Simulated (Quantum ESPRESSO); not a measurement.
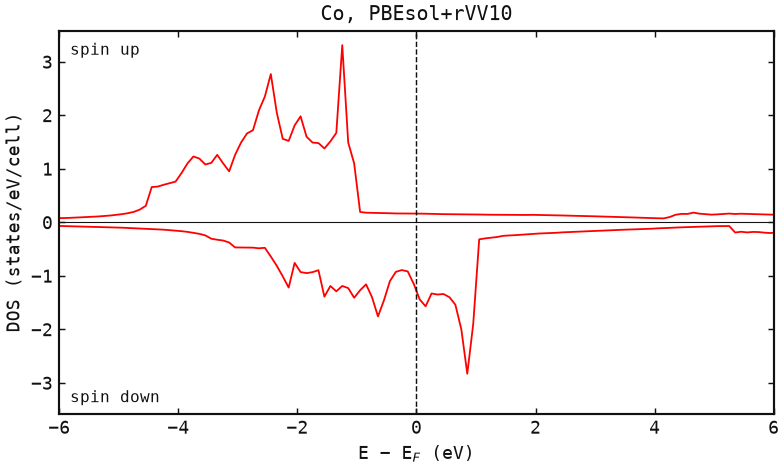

Density of states. Energies are counted from the Fermi level. Spin-down states are drawn negative.

The material is fcc Co, space group Fm-3m (No. 225), 1 atom in the primitive cell, volume scaled by a factor 1.25; cubic a = 3.785 Å.

Computed with Quantum ESPRESSO 7.5: PBEsol+rVV10, PseudoDojo 0.4.1 SR PBE standard, collinear spin, ferromagnetic start, no spin-orbit coupling, 13×13×13 k mesh in the self-consistent step, 1306 eV cutoff, Fermi-Dirac smearing of 0.025 eV.

Metal or insulator, and how many states lie at the Fermi level?

Answer. It is a metal. The density of states at the Fermi level is about 1.4 per eV and cell (mean within 0.25 eV).

How spin-polarised are the states at the Fermi level?

Answer. At the Fermi level spin up gives about 0.16 and spin down about 1.2 states per eV, a polarisation (up − down)/(up + down) of about −0.8.

Is the cell magnetic? Give the net moment.

Answer. The two spin channels differ: the cell has a net moment of 1.8 μB, with spin up in the majority.

The density of states was taken with the optimised tetrahedron method. The run ends ferromagnetic, with 1.85 μB a cell. The potentials were made for another functional. The cell is at −38 GPa in this functional. This isn't the form of Co at room conditions, which is hcp.

The Quantum ESPRESSO run behind this took 83 s (wall time) on one thread of Intel Xeon 6975P-C (Granite Rapids). The host was shared, so the time is rough.
